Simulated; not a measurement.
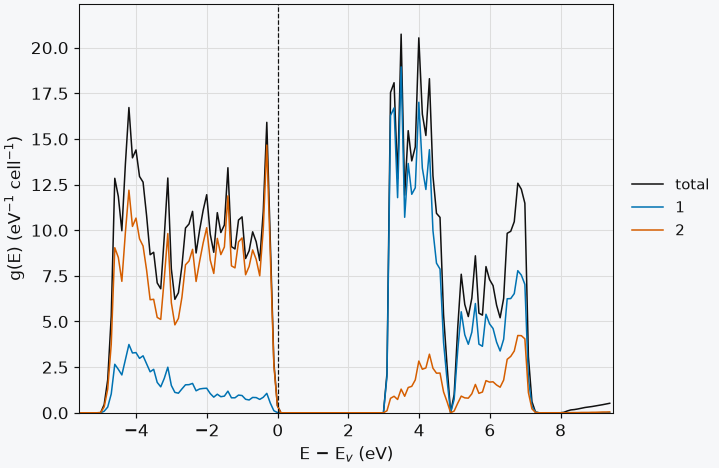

Density of states. Energies are counted from the top of the valence band. The partial curves are projected on Löwdin-orthogonalised atomic shells.

The material is TiO$_{2}$, space group Pbcn, 12 atoms in the cell; a = 4.55 Å, b = 5.52 Å, c = 4.91 Å, α = 90.00°, β = 90.00°, γ = 90.00°.

Computed with an electronic-structure code: PBE, Ti d U = 4 eV, built-in PAW, no spin polarisation, no spin-orbit coupling, 6×5×6 k mesh in the self-consistent step, 420 eV cutoff, Fermi-Dirac smearing of 0.05 eV.

Q: The numbered curves are projections. Which is which? The candidates: O p, Ti d.

A: 1 is Ti d; 2 is O p.

Q: Metal or insulator, going by the density of states?

A: There is a gap; over the k points computed it is 3.04 eV.

The density of states comes from the program's own step for it, whose mesh and broadening can differ from those of the self-consistent step. Odd divisions of the mesh miss points on the zone boundary, where band edges often lie, so the gap on the mesh can be too wide. The cell is at 8 GPa in this functional. The usual form of TiO2 is rutile or anatase.

The run behind this (12 atoms in its input) took 33 s of wall time on 4 threads of Arm Neoverse V1, with a peak memory of 1.3 GiB. Command: `dft run input.yaml --threads 4 --pin off --max-ram 11264MiB --backend cpu --events-out ev --progress --plain --runs-dir out`. The host was shared with other jobs. The program was a development build.
